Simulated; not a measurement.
# Ta2N: 5 runs along one coordinate

System: Ta2N (P-3m1, 3 atoms in the cell).
Method: DFT PBE, scalar-relativistic, plane waves, PAW, no spin polarisation.

The 5 runs differ only in the geometry, by a strain of the cell at fixed fractional positions. Against run 3, the strain is εxx = η and εyy = η. The structure derives from a Materials Project entry.

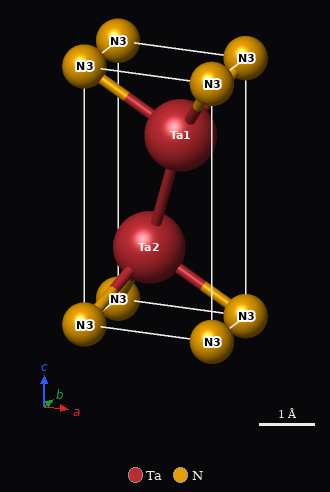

Figure 1. The structure of run 3 (ball-and-stick view of the cell of the calculation, seen slightly off an axis; atoms are numbered from 1 in the order of the input). An atom can appear more than once, as a periodic image.

**Input of run 3**
```yaml
crystal:
  lattice:
    - [3.1011400556, 0.0, 0.0]
    - [-1.5505700278, 2.6856660688, 0.0]
    - [0.0, 0.0, 4.7598428107]
  atoms:
    - { symbol: Ta, position: [0.6666666667, 0.3333333333, 0.7449050322] }
    - { symbol: Ta, position: [0.3333333333, 0.6666666667, 0.2550949678] }
    - { symbol: "N", position: [0.0, 0.0, 0.0] }
basis:
  ecutwfc: 420
kpoints:
  mp_grid: { grid: [18, 18, 10] }
hamiltonian:
  xc: pbe
scf:
  occupations: { method: gaussian, width: 0.15 }
output:
  forces: true
  stress: true
  eigenvalues: true
```

Command:
```bash
dft run input.yaml --threads 2 --pin off --max-ram 5120MiB --backend cpu --events-out ev --progress --plain --runs-dir out
```

Lattice vectors (Å) and fractional positions of run 3:
```
   3.101140    0.000000    0.000000
  -1.550570    2.685666    0.000000
   0.000000    0.000000    4.759843
Ta  0.666667  0.333333  0.744905
Ta  0.333333  0.666667  0.255095
N   0.000000  0.000000  0.000000
```

Run 2 differs from it as follows:
```diff
-    - [3.1011400556, 0.0, 0.0]
-    - [-1.5505700278, 2.6856660688, 0.0]
+    - [3.0236115542, 0.0, 0.0]
+    - [-1.5118057771, 2.6185244171, 0.0]
```

**Results, with one run withheld**

| run | strain parameter η (%) | free energy per atom, from the lowest run given (meV) | pressure (GPa) |
| --- | --- | --- | --- |
| 1 | −5.0000 | 207.35 | 47.49 |
| 2 | −2.5000 | ? | ? |
| 3 | 0.0000 | 0.00 | 7.67 |
| 4 | 2.5000 | 9.19 | −6.02 |
| 5 | 5.0000 | 75.99 | −16.62 |

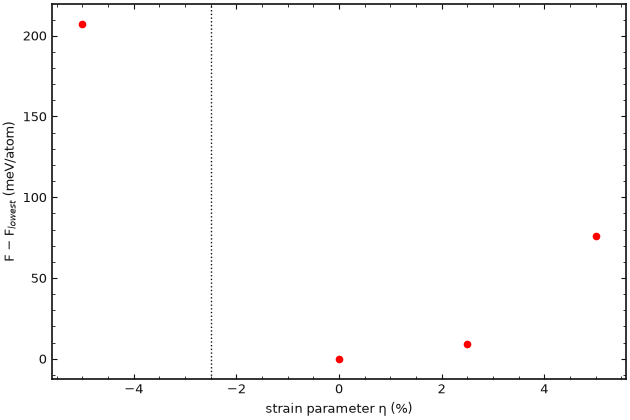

Figure 2. Free energy per atom of the runs given; the dotted line marks run 2.

Fit the runs given and predict run 2.

A quadratic polynomial in the coordinate, fitted to the 4 runs given, misses them by at most 3.85 meV per atom. With x = η − 0.6250, it reads F = −3.0283 − 5.9804 x + 5.5706 x² (meV per atom). At run 2 it gives 70.06 meV per atom, and the run itself gives 61.06. The fit has its minimum at η = 1.1618 %. The fit misses that run by 9.00 meV per atom.

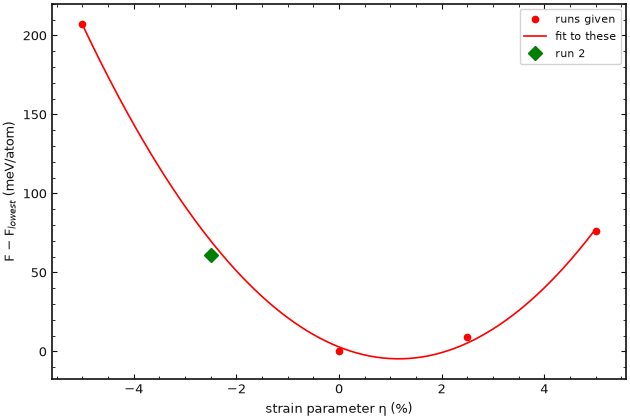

Figure 3. The fit and the withheld run.

**Output, shortened to warnings, some set-up lines, iterations and results (run 2)**
```
Basis set: ecut = 420 eV, 723 PW (Γ), exchange–correlation on 48×48×64 points (8 copies of the dense FFT grid, shifted against one another)
Symmetry: 12 space group operations
k-points: 330 of 3240
Initial density: superposition of atomic densities (neutral atoms: chi_scale 0, normalization atom), corrected by the library's trained network
[...]
SCF iter   1: F=—  HF=-20250.706595 eV  |F-HF|=—  |Δ(HF+E_count)|=         —  Δρ=5.86e-3  dr2=1.90e-2  ethr=1.77e-3  ⟨swp⟩=5.0  Hψ=28841  notcnv=0
SCF iter   2: F=—  HF=-20250.703966 eV  |F-HF|=—  |Δ(HF+E_count)|=   2.63e-3  Δρ=3.69e-3  dr2=7.49e-3  ethr=6.13e-5  ⟨swp⟩=1.0  Hψ=9240  notcnv=0
SCF iter   3: F=—  HF=-20250.702485 eV  |F-HF|=—  |Δ(HF+E_count)|=   1.48e-3  Δρ=9.91e-4  dr2=7.13e-4  ethr=2.42e-5  ⟨swp⟩=2.0  Hψ=7704  notcnv=0
SCF iter   4: F=—  HF=-20250.702326 eV  |F-HF|=—  |Δ(HF+E_count)|=   1.59e-4  Δρ=2.84e-4  dr2=2.19e-5  ethr=2.30e-6  ⟨swp⟩=2.0  Hψ=8976  notcnv=0
SCF iter   5: F=—  HF=-20250.702304 eV  |F-HF|=—  |Δ(HF+E_count)|=   2.17e-5  Δρ=5.08e-5  dr2=9.56e-7  ethr=7.07e-8  ⟨swp⟩=2.0  Hψ=8690  notcnv=0
SCF iter   6: F=-20250.702304 eV  HF=-20250.702304 eV  |F-HF|=1.22e-8  |Δ(HF+E_count)|=   9.36e-8  Δρ=1.27e-5  dr2=5.30e-8  ethr=3.23e-10  ⟨swp⟩=7.1  Hψ=30119  notcnv=0
SCF 1 converged in 6 iterations: F = -20250.702304 eV  dr2 = 5.30e-8
SCF converged after 6 iterations
Free energy (F): -20250.702304 eV
Harris-Foulkes:  -20250.702304 eV  (|F-HF|=1.22e-8)
Internal energy: -20250.689362 eV  (E = F + TS)
E sigma→0 (E₀):  -20250.695833 eV
Entropy (-TS):   -0.012942 eV (-4.314 meV/atom)
Fermi energy:    21.371334 eV
--- Per-component energies (eV) ---
  E_band       = -126.506518
  E_kinetic    = 873.715799
  E_local      = -1148.745956  (includes V_loc(G=0)·N_el)
  E_nonlocal   = 75.522477
  E_hartree    = 405.035999
  E_xc         = -501.026154
  E_vxc        = -489.874173  (∫ρ·V_xc dr)
  E_paw        = -16922.091922  (= ΣΔE_a)
  E_vpaw       = -247.197331  (= ΣTr[D̂ρ^β])
  E_aug_tail   = 0.000430  (compensation charges beyond the density's cutoff)
  E_ewald      = -3033.100034
  E_smearing   = -0.012942  (= −TS)
  E_closure    = -0.000000  (closes the sum)
  Σ components = -20250.702304   (vs F -20250.702304, Δ=0.00e0)
--- Forces (eV/Å), atoms counted from 1 ---
  atom   1  Ta     0.00000000     0.00000000    -0.47965237
  atom   2  Ta     0.00000000    -0.00000000     0.47965237
  atom   3  N     -0.00000000    -0.00000000     0.00000000
  max |Σ_I F_I| component: 3.70e-17 eV/Å
--- Stress (GPa, compression-positive) ---
       25.106132       0.000000       0.000000
        0.000000      25.106132       0.000000
        0.000000       0.000000      25.420493
  P = ⅓ Tr σ = 25.2109 GPa (252.109 kbar)
```

Notes: Spin–orbit coupling is left out, which matters for Ta. The cell holds an odd number of electrons but the run has no spin polarisation.

Timing: 5 timed runs behind this (PBE single point; inputs of 3 atoms) took 1.8 to 2.1 s of wall time each (median 2 s), on 2 threads of AMD EPYC 9R45 (Zen 5). The hosts were shared, and the program was a development build.
